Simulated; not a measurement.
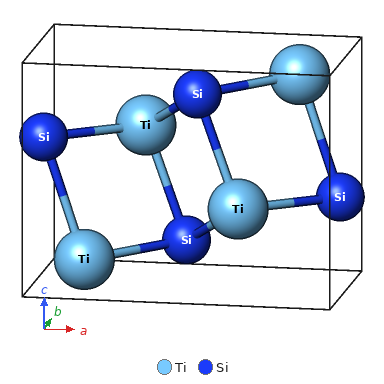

System: TiSi, space group Pnma (No. 62). The picture shows the cell.

Starting cell:
```yaml
crystal:
  lattice:
    - [6.50165, 0.00000, 0.00000]
    - [0.00000, 3.63548, 0.00000]
    - [0.00000, 0.00000, 4.98819]
  atoms:
    - { symbol: Ti, position: [0.67599, 0.25000, 0.37139] }
    - { symbol: Ti, position: [0.32401, 0.75000, 0.62861] }
    - { symbol: Ti, position: [0.82401, 0.75000, 0.87139] }
    - { symbol: Ti, position: [0.17599, 0.25000, 0.12861] }
    - { symbol: Si, position: [0.54389, 0.25000, 0.85535] }
    - { symbol: Si, position: [0.45611, 0.75000, 0.14465] }
    - { symbol: Si, position: [0.95611, 0.75000, 0.35535] }
    - { symbol: Si, position: [0.04389, 0.25000, 0.64465] }
```

How it was computed, with an electronic-structure code: all atoms of one element of a crystal moved along a line, all else fixed, by plane-wave density functional theory with PAW datasets, free energies less that of the undisturbed cell; scalar-relativistic. Level: r2SCAN, no spin polarisation.

wave cutoff 500 eV; k mesh 6×12×8; occupations Gaussian; smearing width 0.15 eV; k shift (0, 0, 0) (mesh steps); start relaxed; moved element Si; direction (0.7071, −0.7071, 0) (Cartesian unit vector).

Describe the result: the energy change and force along the direction (sum over moved atoms) against displacement. The displacement takes the values −0.20, −0.10, 0.00, 0.05, 0.15 Å.

The energy rises on both sides of the starting structure, which is therefore the lowest of these points. The energy change is 0.7838 eV/cell at displacement −0.20 Å and 0.4365 eV/cell at 0.15 Å; the lowest computed point is at displacement 0.00 Å (0.0000 eV/cell). The force along the direction (sum over moved atoms) falls from 8.0 eV/Å at displacement −0.20 Å to −5.9 eV/Å at 0.15 Å, and changes sign near 0.00 Å.

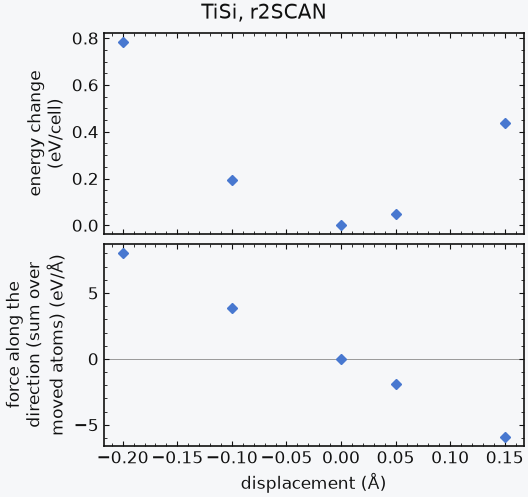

Cost: 5 of the runs behind this (r2SCAN single point; inputs of 8 atoms) needed 45 s to 2 min of wall time each (median 1.9 min), on 2 threads of Arm Neoverse V1 or Intel Xeon Platinum 8488C (Sapphire Rapids). Launch command: `dft run input.yaml --threads 2 --pin off --max-ram 5120MiB --backend cpu --events-out ev --progress --plain --runs-dir out`. The hosts were shared with other jobs. The program was a development build.
